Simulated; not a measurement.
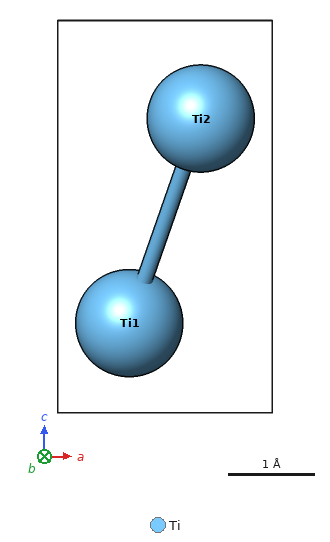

Fig. 1: The input geometry of the first run (ball-and-stick view of the cell of the calculation, along the b axis; atoms are numbered from 1 in the order of the input). An atom can appear more than once, as a periodic image. Near neighbours in the periodic cell (some may lie outside the picture): Ti has 12 Ti at 2.76 to 2.92 Å.

# Ti: a failed or faulty run and its cure

System: Ti (P-3m1, 2 atoms in the cell).
Method of the first run: DFT, PBEsol, plane waves, PAW.

The structure derives from an entry of the Crystallography Open Database. Text and figures count atoms from 1; the logs count them from 0 in places.

## Input file, the first run
```yaml
crystal:
  lattice:
    - [2.9004352003, 0.0, 0.0]
    - [-1.4502176001, 2.5118505655, 0.0]
    - [0.0, 0.0, 4.5909904468]
  atoms:
    - { symbol: Ti, position: [0.3333333333, 0.6666666667, 0.2282182078] }
    - { symbol: Ti, position: [0.6666666667, 0.3333333333, 0.75] }
basis:
  ecutwfc: 420
kpoints:
  mp_grid: { grid: [24, 24, 14] }
hamiltonian:
  xc: pbesol
scf:
  occupations: { method: gaussian, width: 0.15 }
  mixing: { algorithm: anderson, beta: 1.5, ndim: 1, preconditioner: none }
  max_iter: 60
output:
  forces: true
  eigenvalues: true
  stress: true
```

Command:
```bash
dft run input.yaml --threads 2 --pin off --max-ram 5120MiB --backend cpu --events-out ev --progress --plain --runs-dir out
```

Hardware: 2 threads of AMD EPYC (Zen 5), 32 GiB of memory available, shared host.

## Output (the first run)
```
Error: invalid value for `scf.mixing.beta`: must be finite and in (0, 1]; got 1.5
```

### Diagnose this run and give a change of the input that cures it.

The input was spoiled on purpose: mixing far too strong (`scf.mixing`). Undamped mixing lets the charge slosh. The program refused the input: “invalid value for `scf.mixing.beta`: must be finite and in (0, 1]; got 1.5”

A run of the same system that converges differs from this input as follows (lines with − go, lines with + come):
```diff
-  mixing: { algorithm: anderson, beta: 1.5, ndim: 1, preconditioner: none }
-  max_iter: 60
```

## Output, shortened to warnings, some set-up lines, iterations and results (the second run)
```
Basis set: ecut = 420 eV, 627 PW (Γ), exchange–correlation on 40×40×64 points (8 copies of the dense FFT grid, shifted against one another)
Symmetry: 12 space group operations
k-points: 776 of 8064
Initial density: superposition of atomic densities (neutral atoms: chi_scale 0, normalization atom), corrected by the library's trained network
[...]
SCF iter   1: F=—  HF=-4947.792554 eV  |F-HF|=—  |Δ(HF+E_count)|=         —  Δρ=8.93e-3  dr2=2.13e-2  ethr=1.77e-3  ⟨swp⟩=3.3  Hψ=48272  notcnv=0
SCF iter   2: F=—  HF=-4947.786623 eV  |F-HF|=—  |Δ(HF+E_count)|=   5.93e-3  Δρ=4.08e-3  dr2=4.88e-3  ethr=8.88e-5  ⟨swp⟩=1.0  Hψ=18705  notcnv=0
SCF iter   3: F=—  HF=-4947.785317 eV  |F-HF|=—  |Δ(HF+E_count)|=   1.31e-3  Δρ=5.78e-4  dr2=3.12e-4  ethr=2.03e-5  ⟨swp⟩=2.8  Hψ=21576  notcnv=0
SCF iter   4: F=—  HF=-4947.785299 eV  |F-HF|=—  |Δ(HF+E_count)|=   1.83e-5  Δρ=4.09e-4  dr2=2.05e-4  ethr=1.30e-6  ⟨swp⟩=2.0  Hψ=18485  notcnv=0
SCF iter   5: F=—  HF=-4947.785250 eV  |F-HF|=—  |Δ(HF+E_count)|=   4.85e-5  Δρ=6.46e-5  dr2=2.18e-6  ethr=8.52e-7  ⟨swp⟩=2.0  Hψ=15632  notcnv=0
SCF iter   6: F=—  HF=-4947.785239 eV  |F-HF|=—  |Δ(HF+E_count)|=   1.16e-5  Δρ=1.09e-5  dr2=3.41e-8  ethr=4.17e-10  ⟨swp⟩=3.0  Hψ=43657  notcnv=0
SCF iter   7: F=-4947.785239 eV  HF=-4947.785239 eV  |F-HF|=1.87e-10  |Δ(HF+E_count)|=   6.24e-9  Δρ=1.35e-6  dr2=4.08e-10  ethr=1.42e-10  ⟨swp⟩=2.0  Hψ=38395  notcnv=0
SCF 1 converged in 7 iterations: F = -4947.785239 eV  dr2 = 4.08e-10
SCF converged after 7 iterations
Free energy (F): -4947.785239 eV
Harris-Foulkes:  -4947.785239 eV  (|F-HF|=1.87e-10)
Internal energy: -4947.763246 eV  (E = F + TS)
E sigma→0 (E₀):  -4947.774242 eV
Entropy (-TS):   -0.021993 eV (-10.996 meV/atom)
Fermi energy:    13.867871 eV
--- Per-component energies (eV) ---
  E_band       = -300.193979
  E_kinetic    = 546.299064
  E_local      = -1591.793821  (includes V_loc(G=0)·N_el)
  E_nonlocal   = 18.806758
  E_hartree    = 655.755789
  E_xc         = -193.927999
  E_vxc        = -243.711491  (∫ρ·V_xc dr)
  E_paw        = -2045.155833  (= ΣΔE_a)
  E_vpaw       = -341.305433  (= ΣTr[D̂ρ^β])
  E_aug_tail   = 0.000219  (compensation charges beyond the density's cutoff)
  E_ewald      = -2338.026192
  E_core_change = 0.278769  (= ΣΔE_core)
  E_smearing   = -0.021993  (= −TS)
  E_closure    = 0.000000  (closes the sum)
  Σ components = -4947.785239   (vs F -4947.785239, Δ=0.00e0)
--- Forces (eV/Å), atoms counted from 1 ---
  atom   1  Ti     0.00000000    -0.00000000     0.41475561
  atom   2  Ti    -0.00000000     0.00000000    -0.41475561
  max |Σ_I F_I| component: 1.11e-16 eV/Å
--- Stress (GPa, compression-positive) ---
        0.358212       0.000000      -0.000000
        0.000000       0.358212      -0.000000
       -0.000000      -0.000000       0.861860
  P = ⅓ Tr σ = 0.5261 GPa (5.261 kbar)
```

## The two runs side by side

| quantity | the first run | the second run |
| --- | --- | --- |
| outcome | refused | converged |
| free energy per atom (eV) | – | −2473.8926 |
| gap on the mesh (eV) | – | 0.00 |
| pressure (GPa) | – | 0.53 |
| volume per atom (Å³) | – | 16.72 |
| largest force (eV/Å) | – | 0.415 |
| SCF iterations | – | 7 |
| irreducible k-points | – | 776 |
| plane waves at Γ | – | 627 |
